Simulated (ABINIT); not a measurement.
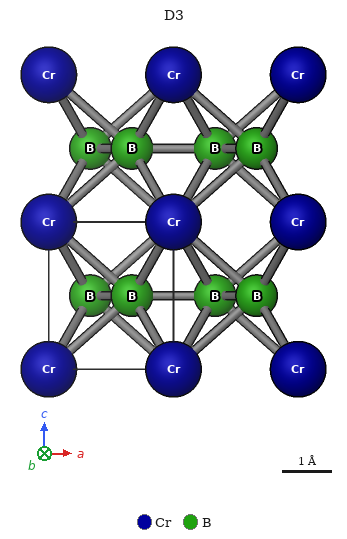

A crystal of CrB2 (set up in P6/mmm), relaxed (cell and atoms) with several dispersion corrections. The picture shows the result with D3. Style: ball-and-stick. Shown: the cell of the calculation, repeated 2 × 1 × 2 with one cell outlined, along the b axis.

Computed with ABINIT 10.8.3: PBE, JTH PAW PBE v2.0. (plane-wave cutoff 625.9 eV; k-point mesh 6 × 6 × 5; occupations fermi-dirac; smearing width 0.05 eV; collinear spin)

```json
{"dispersion correction": "D3", "volume (Å³/atom)": "7.499", "a (Å)": "2.940", "c (Å)": "3.006"}
{"dispersion correction": "none", "volume (Å³/atom)": "7.692", "a (Å)": "2.963", "c (Å)": "3.035"}
{"dispersion correction": "D2", "volume (Å³/atom)": "7.477", "a (Å)": "2.942", "c (Å)": "2.992"}
{"dispersion correction": "D3(BJ)", "volume (Å³/atom)": "?", "a (Å)": "?", "c (Å)": "?"}
```

Fill in the missing row.

Answer. With D3(BJ) the volume falls between D2 (7.477) and D3 (7.499). The calculation gives 7.486 Å³/atom (a = 2.939 Å, c = 3.002 Å). In order of volume: D2 < D3(BJ) < D3 < none; the spread is 2.9 %.

Wall-clock times with 3 atoms in the input: PBE cell relaxation, 2.5 min; PBE+D3 cell relaxation, 2.7 min; PBE+D2 cell relaxation, 2.7 min; PBE+D3(BJ) cell relaxation, 2.7 min. They ran on one thread of Arm Neoverse V2. Launch command: `abinit run.abi > log 2>&1`. The times give a sense of scale, and aren't a controlled comparison. The hosts were shared with other jobs.
